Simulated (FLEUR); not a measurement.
## Energy of TbO2 along an even scaling of the cell

System: TbO2 (Fm-3m, 3 atoms in the cell).
Method: Kohn-Sham DFT of a periodic cell, PBEsol, all-electron, spin-polarised (FLEUR MaX-R8.1 (later development tree)).

The 5 runs differ only in the geometry, by an even scaling of the cell at fixed fractional positions. The structure derives from an entry of the Crystallography Open Database.

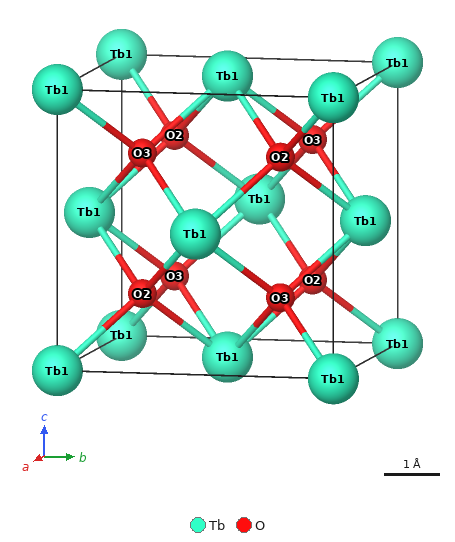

Figure 1. The structure of run 3 (ball-and-stick view of the cell 4 times as large as that of the calculation, set on its symmetry axes, seen slightly off an axis; atoms are numbered from 1 in the order of the input).

## Input of run 3
```
<?xml version="1.0" encoding="UTF-8" standalone="no"?>
<fleurInput fleurInputVersion="0.39">
   <comment>
      TbO2                                                                                                
   </comment>
   <calculationSetup>
      <cutoffs Kmax="4.77" Gmax="14.8" GmaxXC="14.8" numbands="0"/>
      <scfLoop itmax="60" minDistance="0.00001" maxIterBroyd="15" imix="Anderson" alpha="0.05" precondParam="0.0" spinf="2.0" sdNocoIR="T"/>
      <coreElectrons ctail="T" frcor="F" kcrel="0" coretail_lmax="0"/>
      <xcFunctional name="PBEs" relativisticCorrections="F"/>
      <magnetism jspins="2"/>
      <soc l_soc="F" theta="0.0" phi="0.0" spav="F"/>
      <expertModes spex="0" secvar="F"/>
      <geometryOptimization l_f="F" forcealpha="1.0" forcemix="BFGS" epsdisp="0.00001" epsforce="0.00001"/>
      <ldaU l_linMix="F" mixParam="0.05" spinf="1.0"/>
   </calculationSetup>
   <cell>
      <bzIntegration valenceElectrons="31.0" mode="hist" fermiSmearingEnergy="0.00183747">
         <kPointListSelection listName="default-1"/>
         <!-- k-points included here -->
         <xi:include xmlns:xi="http://www.w3.org/2001/XInclude" href="kpts.xml"> </xi:include>
      </bzIntegration>
      <!-- symmetry operations included here -->
      <xi:include xmlns:xi="http://www.w3.org/2001/XInclude" href="sym.xml"> </xi:include>
      <bulkLattice scale="1.0000000000">
         <bravaisMatrix>
            <row-1>    0.0000000000000000     4.9321851852059995     4.9321851852059995</row-1>
            <row-2>    4.9321851852059995     0.0000000000000000     4.9321851852059995</row-2>
            <row-3>    4.9321851852059995     4.9321851852059995     0.0000000000000000</row-3>
         </bravaisMatrix>
      </bulkLattice>
   </cell>
   <atomSpecies>
      <species name="Terbium (T6.001" element="Tb" atomicNumber="65">
         <mtSphere radius="2.33" gridPoints="793" logIncrement="0.017"/>
         <atomicCutoffs lmax="10" lnonsphr="8"/>
         <electronConfig flipSpins="F">
            <coreConfig>(1s1/2) (2s1/2) (2p1/2) (2p3/2) (3s1/2) (3p1/2) (3p3/2) (4s1/2) (3d3/2) (3d5/2) (4p1/2) (4p3/2) (4d3/2) (4d5/2)</coreConfig>
            <valenceConfig>(5s1/2) (5p1/2) (5p3/2) (6s1/2) (4f5/2) (4f7/2)</valenceConfig>
            <stateOccupation state="(4f5/2)" spinUp="3.0" spinDown="0.8571428571429"/>
            <stateOccupation state="(4f7/2)" spinUp="4.0" spinDown="1.1428571428571"/>
         </electronConfig>
         <energyParameters s="6" p="5" d="5" f="4"/>
         <lo type="SCLO" l="0" n="5" eDeriv="0"/>
         <lo type="HELO" l="1" n="6" eDeriv="0"/>
         <lo type="HELO" l="1" n="6" eDeriv="1"/>
         <lo type="SCLO" l="2" n="5" eDeriv="2"/>
         <lo type="SCLO" l="3" n="4" eDeriv="2"/>
      </species>
      <species name="Oxygen (O)" element="O" atomicNumber="8">
         <mtSphere radius="1.51" gridPoints="517" logIncrement="0.021"/>
         <atomicCutoffs lmax="8" lnonsphr="6"/>
         <electronConfig flipSpins="F">
            <coreConfig>(1s1/2)</coreConfig>
            <valenceConfig>(2s1/2) (2p1/2) (2p3/2)</valenceConfig>
            <stateOccupation state="(2p1/2)" spinUp="0.666667" spinDown="0.666667"/>
            <stateOccupation state="(2p3/2)" spinUp="1.333333" spinDown="1.333333"/>
         </electronConfig>
         <energyParameters s="2" p="2" d="3" f="4"/>
         <lo type="SCLO" l="0" n="2" eDeriv="2"/>
         <lo type="SCLO" l="1" n="2" eDeriv="2"/>
         <lo type="SCLO" l="2" n="3" eDeriv="2"/>
      </species>
   </atomSpecies>
   <atomGroups>
      <atomGroup species="Terbium (T6.001">
         <relPos label="                   1">.0000000000 .0000000000 .0000000000</relPos>
         <force calculate="T" relaxXYZ="TTT"/>
      </atomGroup>
      <atomGroup species="Oxygen (O)">
         <relPos label="                   2">-1.000/4.000 -1.000/4.000 -1.000/4.000</relPos>
         <relPos label="                   3">1.000/4.000 1.000/4.000 1.000/4.000</relPos>
         <force calculate="T" relaxXYZ="TTT"/>
      </atomGroup>
   </atomGroups>
   <output dos="F" band="F" slice="F">
      <checks vchk="F" cdinf="F"/>
      <bandDOS minEnergy="-.5*Htr" maxEnergy="0.5*Htr" sigma="0.015" storeEVData="T"/>
      <vacuumDOS vacdos="F" integ="F" star="F" nstars="0" locx1="0.0" locy1="0.0" locx2="0.0" locy2="0.0" nstm="0" tworkf="0.0"/>
      <unfoldingBand unfoldBand="F" supercellX="1" supercellY="1" supercellZ="1"/>
      <plotting iplot="0" polar="F">
         <plot TwoD="T" vec1="  1.0  0.0  0.0" vec2="  0.0  1.0  0.0" vec3="  0.0  0.0  1.0" zero="  0.0  0.0  0.0" file="plot"/>
      </plotting>
      <chargeDensitySlicing numkpt="0" minEigenval="0.0" maxEigenval="0.0" nnne="0" pallst="F"/>
      <specialOutput eonly="F"/>
      <moessbauerParams electricFieldGradient="T" isomerShift="T" coreHyperfine="T" valenceHyperfine="T"/>
      <magneticCircularDichroism mcd="F" energyLo="-10.0" energyUp="0.0"/>
   </output>
  <!-- We include the file relax.xml here to enable relaxations (see documentation) -->
  <xi:include xmlns:xi="http://www.w3.org/2001/XInclude" href="relax.xml"> <xi:fallback/> </xi:include>
</fleurInput>
```

Command:
```bash
inpgen -f crystal.txt -profile fastHighL; fleur_MPI
```

Run 2 has the same physical settings and fractional positions; its lattice vectors (Å) are:
```
   0.000000    2.574725    2.574725
   2.574725    0.000000    2.574725
   2.574725    2.574725    0.000000
```

## Results, with one run withheld

```tsv
run	volume per atom (Å³)	free energy per atom, from the lowest run given (meV)	gap on the mesh (eV)
1	11.142	48.13	0.35
2	11.379	?	?
3	11.853	0.00	0.31
4	12.327	0.13	0.29
5	12.564	7.76	0.28
```

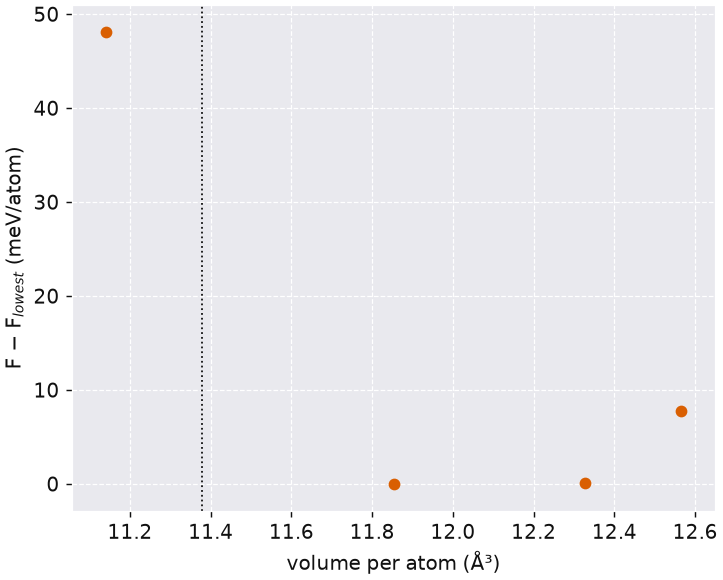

Figure 2. Free energy per atom of the runs given; the dotted line marks run 2.

What should run 2 give?

A quadratic polynomial in V^(−2/3) (the Birch–Murnaghan form), fitted to the 4 runs given, misses them by at most 0.12 meV per atom. With x = V^(−2/3) − 0.19131 Å⁻², it reads F = −1.8105 + 1310 x + 4.5336e+05 x² (meV per atom). At run 2 it gives 24.83 meV per atom, and the run itself gives 24.76. The fit has its minimum at 12.087 Å³ per atom, where V d²F/dV² gives 193 GPa: the bulk modulus at this level, since symmetry fixes the shape and the positions. The gap on the mesh goes, without turning, from 0.35 eV in run 1 to 0.28 eV in run 5; run 2 has 0.33 eV. These are gaps of this functional on this mesh, which can miss the band edges; they aren't the measured gap.

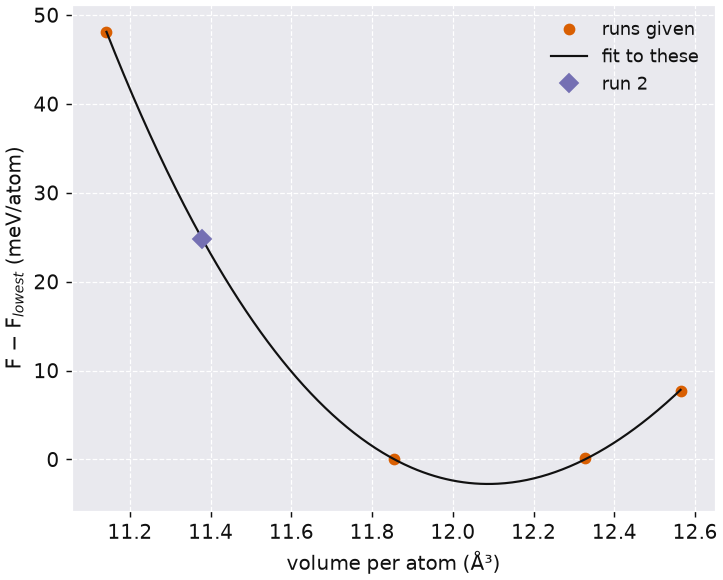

Figure 3. The fit and the withheld run.

## Output (run 2)
```
Welcome to FLEUR        (www.flapw.de)
      MaX-Release 8.1          (www.max-centre.eu)

 ========== k-point set info ==========
 Selected k-point list: default-1
 k-point list type: mesh
 9 x 9 x 9
 Number of k points: 35

 ------------Calculation Setup---------------------------
 Number of MPI-tasks      :            1
 Number of PE/node        :            1
 Number of OMP-threads    :            1
 Most efficient MPI parallelization for:
           1           5           7          35
 Additional eigenvalue parallelization possible
 Number of basis functions:          545
 Approximate size of matrices (H+S) per k-point:         0.004 GB
 --------------------------------------------------------

 Iteration:     1   Distance:      67.79663845 me/bohr^3

 Iteration:     2   Distance:      53.52092090 me/bohr^3

 Iteration:     3   Distance:      53.95222904 me/bohr^3

 Iteration:     4   Distance:     199.38342921 me/bohr^3

 Iteration:     5   Distance:      50.99725020 me/bohr^3

 Iteration:     6   Distance:      33.76396782 me/bohr^3

 Iteration:     7   Distance:      33.39110059 me/bohr^3

 Iteration:     8   Distance:      17.47009549 me/bohr^3

 Iteration:     9   Distance:      18.02976604 me/bohr^3

 Iteration:    10   Distance:      12.27250621 me/bohr^3

 Iteration:    11   Distance:       8.83217052 me/bohr^3

 Iteration:    12   Distance:       4.59709832 me/bohr^3

 Iteration:    13   Distance:       1.69307550 me/bohr^3

 Iteration:    14   Distance:       4.35771525 me/bohr^3

 Iteration:    15   Distance:       3.69367191 me/bohr^3

 Iteration:    16   Distance:       1.58226838 me/bohr^3

 Iteration:    17   Distance:       0.80762910 me/bohr^3

 Iteration:    18   Distance:       0.79941701 me/bohr^3

 Iteration:    19   Distance:       0.59900117 me/bohr^3

 Iteration:    20   Distance:       0.11629891 me/bohr^3

 Iteration:    21   Distance:       0.35923660 me/bohr^3

 Iteration:    22   Distance:       0.01386905 me/bohr^3

 Iteration:    23   Distance:       0.03629664 me/bohr^3

 Iteration:    24   Distance:       0.00970601 me/bohr^3

 Iteration:    25   Distance:       0.00565715 me/bohr^3

 Iteration:    26   Distance:       0.00087390 me/bohr^3

 Iteration:    27   Distance:       0.00011812 me/bohr^3

 Iteration:    28   Distance:       0.00017588 me/bohr^3

 Iteration:    29   Distance:       0.00000874 me/bohr^3

 ********************************************************************
 Run finished successfully
 Stop message:
   all done
 ********************************************************************
```

Notes: Semilocal DFT without U tends to delocalise the f electrons of such compounds and to underestimate the gap.

Time and hardware: 5 timed runs behind this (PBEsol equation of state; inputs of 3 atoms) took 2.3 to 3 min of wall time each (median 2.6 min), on one thread of Arm Neoverse V2. The hosts were shared with other jobs.
